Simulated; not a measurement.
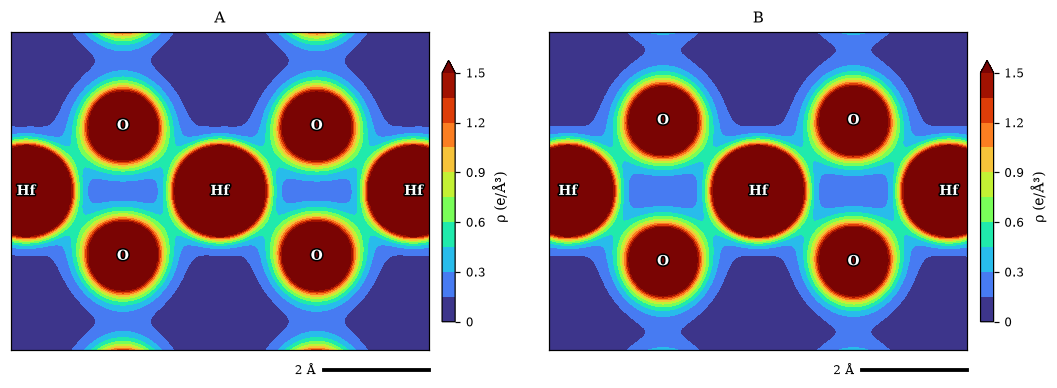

HfO₂. The valence charge density (pseudo) of two cells that differ in size and shape, on the (011̄) plane of each (indices in the axes of the calculation cell), at one length scale and on one colour scale; one has 11.2 and the other 11.7 Å³ an atom.

These are results of DFT PBEsol, scalar-relativistic, plane waves, PAW, not measurements.

Core electrons are frozen (PAW), and the valence fields are smoothed inside the atomic spheres.

Which panel shows the smaller cell, and what does the compression change?

Panel A is the smaller cell, by 4 % in volume. From the larger cell to the smaller, the shortest Hf–O contact goes from 2.26 to 2.22 Å, and the density at its midpoint from 0.5 to 0.54 e/Å³; the pressure goes from −20 to −11 GPa.

Of two timed runs behind this (PBEsol single point; inputs of 3 atoms), the shorter took 1.5 s of wall time and the longer 1.6 s, on one thread of AMD EPYC 9R45 (Zen 5). The hosts were shared, so the times are rough. The program was a development build.
